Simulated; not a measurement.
The compound is ZnGa₂Te₄ (space group I-4, No. 82), taken as the end point of a relaxation with DFT, r2SCAN+rVV10, plane waves, PAW.

Space group I-4 (No. 82). a = 5.966 Å, b = 5.966 Å, c = 11.824 Å, α = 90.00°, β = 90.00°, γ = 90.00°

| atom | site | symmetry | x | y | z |
| --- | --- | --- | --- | --- | --- |
| Zn | 2a | -4.. | 0.0000 | 0.0000 | 0.0000 |
| Ga | 2b | -4.. | 0.5000 | 0.5000 | 0.0000 |
| Ga | 2d | -4.. | 0.5000 | 0.0000 | 0.2500 |
| Te | 8g | 1 | 0.7647 | 0.2675 | 0.1334 |

Bonds are taken as Ga–Te below 3 Å and Te–Zn below 3 Å; no other contact counts. Atoms with one bond or none are removed and atoms with two bonds are replaced by edges, until no such atom is left.

Derive the underlying net.

The result is a trinodal (3,4,4)-connected, three-periodic net: Te is a 3-connected node; Ga(2d) is a 4-connected node; Zn and Ga(2b) are 4-connected nodes, in the ratio 4:1:2. It is a single net, without interpenetration.

| node | links | point symbol | coordination sequence |
| --- | --- | --- | --- |
| Te | 3 | 6³ | 3 9 15 33 44 82 86 146 |
| Ga(2d) | 4 | 6²·8⁴ | 4 8 20 28 56 68 120 110 |
| Zn and Ga(2b) | 4 | 6⁴·8² | 4 8 20 30 60 64 112 118 |

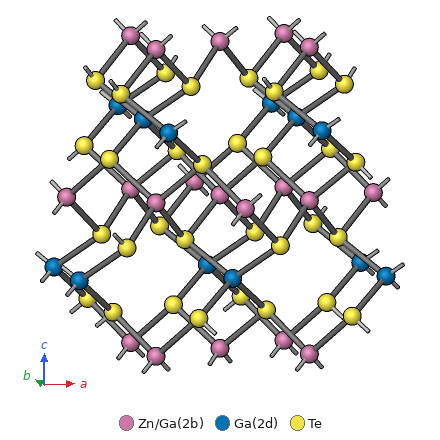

Nodes are coloured by topological kind. Edges to nodes outside the piece are drawn as stubs.

A run of the r2SCAN+rVV10 relaxation behind this (7 atoms in its input) took 3.2 min of wall time on 2 threads of AMD EPYC 7R13 (Zen 3), with a peak memory of 1.8 GiB. The command was `dft run input.yaml --threads 2 --pin off --max-ram 20275MiB --backend cpu --events-out ev --progress --plain --runs-dir out`. The host was shared, so the time is rough. The program was a development build.
